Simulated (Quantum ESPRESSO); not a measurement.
**A series of single points on HgSe**

System: HgSe (2 atoms in the cell).
Method: Kohn-Sham DFT of a periodic cell, PBE, SSSP 1.3 efficiency PBE, no spin polarisation (Quantum ESPRESSO 7.5).

The 7 runs differ only in the geometry, by an even scaling of the cell at fixed fractional positions. The structure derives from a Materials Project entry.

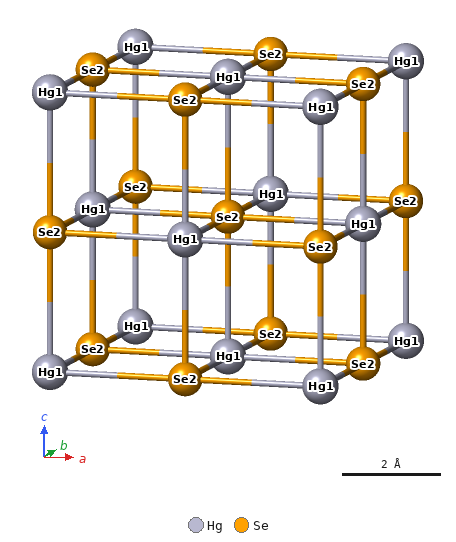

Figure 1. The structure of run 4 (ball-and-stick view of the cell 4 times as large as that of the calculation, set on its symmetry axes, seen slightly off an axis; atoms are numbered from 1 in the order of the input).

### Input of run 4
```
&CONTROL
  calculation = 'scf'
  prefix = 'pwscf'
  outdir = './tmp'
  pseudo_dir = './pseudo'
  tprnfor = .true.
  tstress = .true.
  disk_io = 'nowf'
/
&SYSTEM
  ibrav = 0
  nat = 2
  ntyp = 2
  ecutwfc = 60
  ecutrho = 440
  nbnd = 20
  occupations = 'smearing'
  smearing = 'fd'
  degauss = 0.00367493
/
&ELECTRONS
  conv_thr = 4d-10
  electron_maxstep = 120
  mixing_beta = 0.5
/
ATOMIC_SPECIES
Hg   200.5920 Hg_ONCV_PBE-1.0.oncvpsp.upf
Se    78.9710 Se_pbe_v1.uspp.F.UPF
CELL_PARAMETERS angstrom
   0.0000000000    2.9046120000    2.9046120000
   2.9046120000    0.0000000000    2.9046120000
   2.9046120000    2.9046120000    0.0000000000
ATOMIC_POSITIONS crystal
Hg     0.0000000000    0.0000000000    0.0000000000
Se     0.5000000000    0.5000000000    0.5000000000
K_POINTS automatic
8 8 8 0 0 0
```

Command:
```bash
OMP_NUM_THREADS=1 pw.x -in pw.in > pw.out
```

Lattice vectors (Å) and fractional positions of run 4:
```
   0.000000    2.904612    2.904612
   2.904612    0.000000    2.904612
   2.904612    2.904612    0.000000
Hg  0.000000  0.000000  0.000000
Se  0.500000  0.500000  0.500000
```

Run 2 differs from it as follows:
```diff
-   0.0000000000    2.9046120000    2.9046120000
-   2.9046120000    0.0000000000    2.9046120000
-   2.9046120000    2.9046120000    0.0000000000
+   0.0000000000    2.8653556743    2.8653556743
+   2.8653556743    0.0000000000    2.8653556743
+   2.8653556743    2.8653556743    0.0000000000
```

### Results, with one run withheld

| run | volume per atom (Å³) | free energy per atom, from the lowest run given (meV) | pressure (GPa) |
| --- | --- | --- | --- |
| 1 | 23.035 | 11.98 | 3.37 |
| 2 | 23.525 | ? | ? |
| 3 | 24.015 | 0.01 | 0.54 |
| 4 | 24.506 | 0.00 | −0.63 |
| 5 | 24.996 | 3.34 | −1.65 |
| 6 | 25.486 | 9.64 | −2.56 |
| 7 | 25.976 | 18.53 | −3.35 |

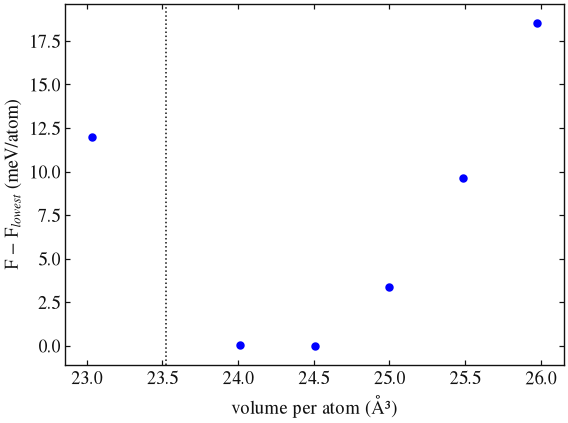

Figure 2. Free energy per atom of the runs given; the dotted line marks run 2.

Fit the runs given and predict run 2.

A cubic polynomial in V^(−2/3) (the Birch–Murnaghan form), fitted to the 6 runs given, misses them by under 0.01 meV per atom. With x = V^(−2/3) − 0.11811 Å⁻², it reads F = 0.57621 − 1668.1 x + 6.7752e+05 x² + 3.7366e+06 x³ (meV per atom). At run 2 it gives 3.83 meV per atom, and the run itself gives 3.83. The slope of the fit gives a pressure −dF/dV of 1.93 GPa there, and the run prints 1.87 GPa. The two needn't agree exactly: the fit is approximate, and the printed stress is taken on a finite basis. The fit has its minimum at 24.260 Å³ per atom, where V d²F/dV² gives 57.8 GPa: the bulk modulus at this level, since symmetry fixes the shape and the positions.

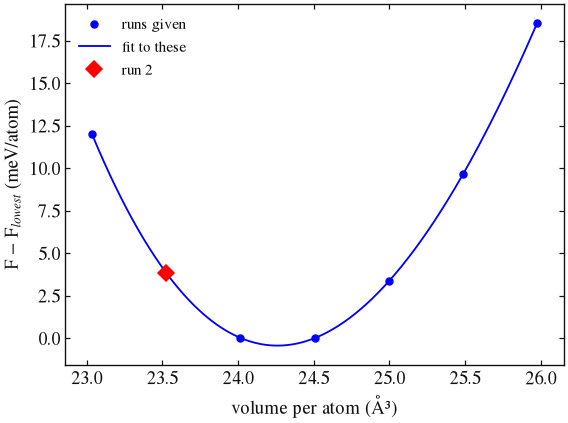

Figure 3. The fit and the withheld run.

### Some lines of the output (run 2)
```
[...]
     number of k points=    29  Fermi-Dirac smearing, width (Ry)=  0.0037
     total energy              =    -353.72785006 Ry
     total energy              =    -353.74989851 Ry
     total energy              =    -353.75190503 Ry
     total energy              =    -353.75200202 Ry
     total energy              =    -353.75202454 Ry
     total energy              =    -353.75202523 Ry
     total energy              =    -353.75202531 Ry
     total energy              =    -353.75202532 Ry
     the Fermi energy is    10.3378 ev
!    total energy              =    -353.75202532 Ry
     The total energy is F=E-TS. E is the sum of the following terms:
     Computing stress (Cartesian axis) and pressure
          total   stress  (Ry/bohr**3)                   (kbar)     P=       18.67
```

Notes: Spin–orbit coupling is left out, which matters for Hg.

Cost: 7 timed runs behind this (PBE single point; inputs of 2 atoms) took 44 to 59 s of wall time each (median 50 s), on one thread of Intel Xeon Platinum 8259CL (Skylake/Cascade Lake). The hosts were shared with other jobs.
